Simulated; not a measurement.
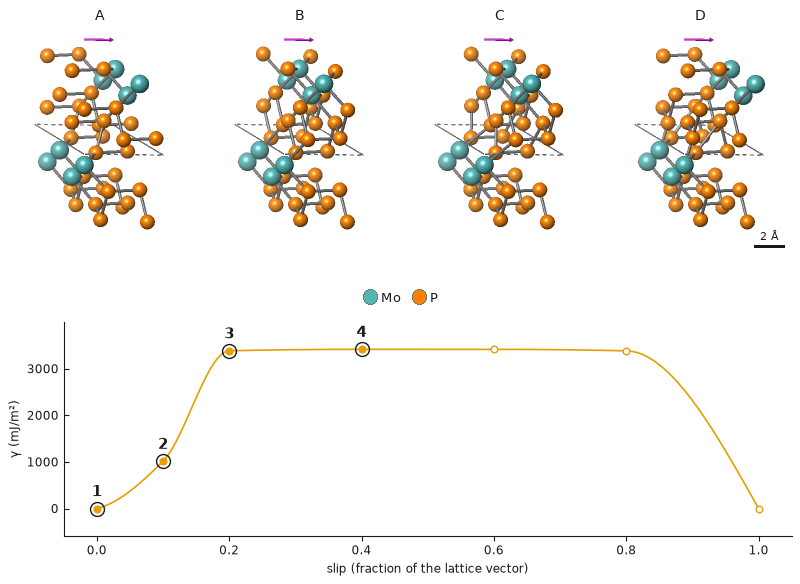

A scan of crystalline MoP4 (C2/c): the crystal above a cut along the (0 −1 0) plane of the conventional cell (between a plane of P below and one of P above, 1.38 Å apart) is slid rigidly by fractions of an in-plane lattice vector 5.29 Å long (a generalised stacking fault). One cut stands in each cell, which starts 11.1 Å high; nothing is relaxed, and the dashed outline marks the cut, the arrow on top the direction of slip. The frames are shuffled; the numbered points of the plot belong to them. Hollow markers are points alike by symmetry, not computed again. A ball-and-stick model of the layers on both sides of the cut, seen from the side, nearly along the cut plane.

Method: DFT PBEsol, scalar-relativistic, plane waves, PAW. (plane-wave cutoff 420 eV; k-point mesh 8 × 7 × 4; occupations gaussian; smearing width 0.15 eV; no spin polarisation). Energies (free energies at the smearing named) are counted from the relaxed crystal.

Q: Which frame belongs to which numbered point?

A: Point 1 is frame B (the slip 0.00, 0 mJ/m²); 2 is frame C (the slip 0.10, 1014 mJ/m²); 3 is frame A (the slip 0.20, 3384 mJ/m²); 4 is frame D (the slip 0.40, 3415 mJ/m²). The curve starts and ends at zero, since a full lattice vector restores the crystal. Its highest computed point is 3415 mJ/m² at slip 0.40 and 0.60. The points are too sparse to place its extrema closely. Relaxation across the fault would lower the values.

Timing: 4 of the runs behind this (PBEsol single point; inputs of 20 atoms) took 35 s to 1.9 min of wall time each, on 2 threads of Intel Xeon 6975P-C (Granite Rapids). Launch command: `dft run input.yaml --threads 2 --pin off --max-ram 5120MiB --backend cpu --events-out ev --progress --plain --runs-dir out`. The hosts were shared, and the program was a development build.
